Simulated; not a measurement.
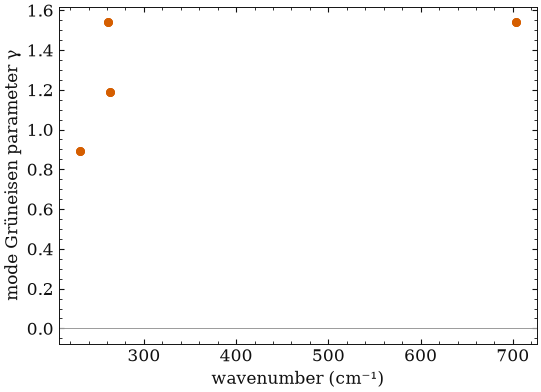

Plotted: mode Grüneisen parameters against frequency.

Computed with an electronic-structure code: mode Grüneisen parameters, minus d ln(frequency) over d ln(volume), from cells at 0.98 and 1.02 times the rest volume with shape and atoms relaxed, modes matched by rank; plane waves with PAW datasets, Γ-centred k mesh. Level: PBEsol, no spin polarisation.

For which of these solids was it computed?
A. Ti₃AlC, Pm-3m (No. 221), 14.2 Å³/atom
B. Al₂Ru, Fddd (No. 70), 13.7 Å³/atom
C. Ga₂SbP, P3m1 (No. 156), 24.1 Å³/atom

A, Ti₃AlC: modes from 231.1 to 702.9 cm⁻¹. The others give: Ga₂SbP, modes from 49.8 to 339.6 cm⁻¹; Al₂Ru, modes from 132.6 to 469.9 cm⁻¹.

For Al₂Ru, limits of the calculation: a crossing between the sampled k points may be missed.

For Ga₂SbP, limits of the calculation: metal sensitive to the k mesh.

For Ti₃AlC, limits of the calculation: metal sensitive to the k mesh.

Run times: 18 timed runs behind this took 1.1 s to 2.7 min of wall time each (median 41 s), on 2 threads of various Intel Xeon processors. The hosts were shared, and the program was a development build.
